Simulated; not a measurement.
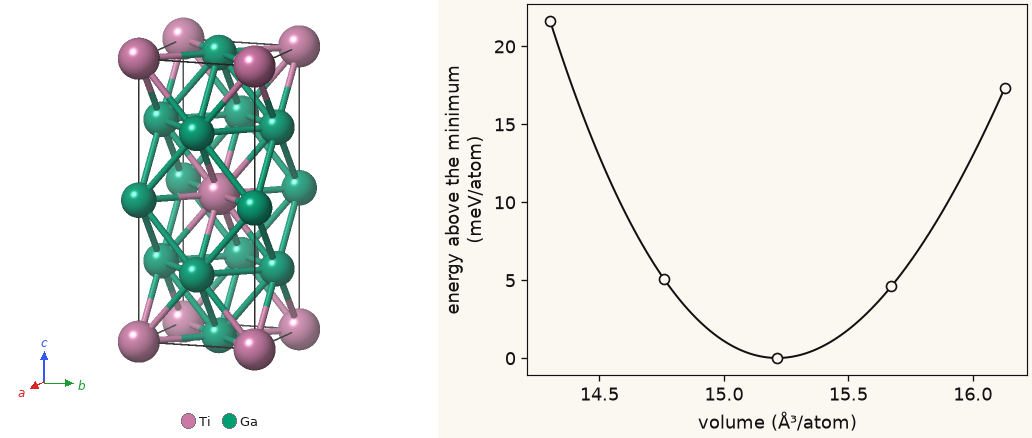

The picture above shows the energy above the minimum against volume for TiGa₃, space group I4/mmm (No. 139). The conventional cell is drawn beside the plot.

Starting cell:
```
Ti Ga
1.0
    -1.87278    1.87278    4.33821
     1.87278   -1.87278    4.33821
     1.87278    1.87278   -4.33821
Ti Ga
1 3
Direct
  0.00000 0.00000 0.00000
  0.50000 0.50000 0.00000
  0.75000 0.25000 0.50000
  0.25000 0.75000 0.50000
```

Calculation: third-order Birch-Murnaghan fit to density functional energies at scaled volumes of the given relaxed cell, shape and atoms relaxed at each volume (as far as symmetry leaves them free); energies count from the fitted minimum; plane waves with PAW datasets, Γ-centred k mesh. Level: PBEsol, no spin polarisation.

- wave cutoff: 420 eV
- k mesh: 16×16×16
- occupations: Gaussian
- smearing width: 0.1 eV

From this curve and the settings, what does the calculation give for the pressure at the same points?

The pressure falls from 8.04 GPa at volume 14.302 Å³/atom to −5.74 GPa at 16.128 Å³/atom, and changes sign near 15.21 Å³/atom.

| volume (Å³/atom) | pressure (GPa) |
| --- | --- |
| 14.302 | 8.04 |
| 14.759 | 3.68 |
| 15.215 | 0.00 |
| 15.672 | −3.11 |
| 16.128 | −5.74 |

Wall-clock times with 4 atoms in the input, where recorded: PBEsol cell relaxation, 71 s on 2 threads of AMD EPYC 7B13 (Zen 3); PBEsol fixed-volume relaxation (4 runs), 1.9 to 2.6 min each on one thread of Intel Xeon Platinum 8259CL (Skylake/Cascade Lake). The times give a sense of scale, and aren't a controlled comparison. The hosts were shared, and the program was a development build.
